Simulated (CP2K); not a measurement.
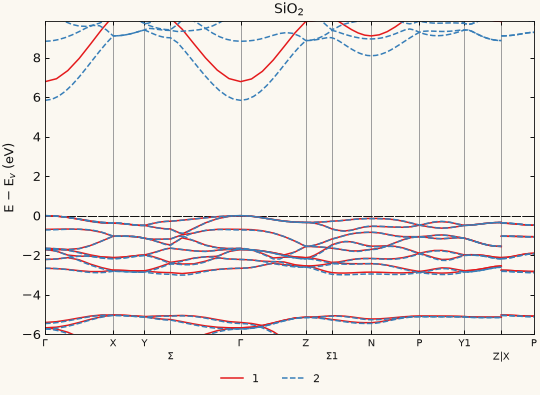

Band structures of SiO2, space group I-42d, 6 atoms in the primitive cell (a = 4.955 Å, c = 7.311 Å (tetragonal axes)), by two methods on the same cell. Each is counted from its own valence-band top.

Which curve is which? The methods: PBEsol, TB-mBJ.

1 is TB-mBJ; 2 is PBEsol. TB-mBJ gives a gap of 6.78 eV along the path and PBEsol gives a gap of 5.83 eV along the path.

Settings. TB-mBJ: POTENTIAL_UZH Si GTH-PBE-q4, O GTH-PBE-q6; TZVP-MOLOPT-PBE-GTH basis, no spin polarisation, no spin-orbit coupling, 8×8×8 k mesh, Fermi-Dirac smearing of 0.1 eV (CP2K). PBEsol: POTENTIAL_UZH Si GTH-PBE-q4, O GTH-PBE-q6; TZVP-MOLOPT-PBE-GTH basis, no spin polarisation, no spin-orbit coupling, 8×8×8 k mesh, Fermi-Dirac smearing of 0.026 eV (CP2K).

In reduced coordinates of the cell that was run, X is (0, 0, 0.5), Y is (−0.23, 0.23, 0.5), Σ is (−0.365, 0.365, 0.365), Z is (0.5, 0.5, −0.5), Σ1 is (0.365, 0.635, −0.365), N is (0, 0.5, 0), P is (0.25, 0.25, 0.25) and Y1 is (0.5, 0.5, −0.23). Bands are joined in order of energy. The potentials were made for another functional. The basis of atomic orbitals isn't converged, which shifts gaps and empty levels. The usual form of SiO2 is α-quartz. TB-mBJ: this is a model potential without an energy functional, so only levels have meaning. TB-mBJ: with pseudopotentials the parameter c of TB-mBJ lacks the core density, which can leave the gap too small. LDA, GGA and most meta-GGA functionals understate gaps.

Wall time of the runs with 6 atoms in the input: PBEsol band structure, 25 s; TB-mBJ band structure, 55 s. They ran on 4 MPI ranks of Arm Neoverse V2. Launch command: `OMP_NUM_THREADS=1 mpirun -n 4 cp2k.psmp -i sio2_bands.inp -o sio2_bands.out`. This isn't a like-for-like benchmark. The hosts were shared with other jobs, which can slow a run.
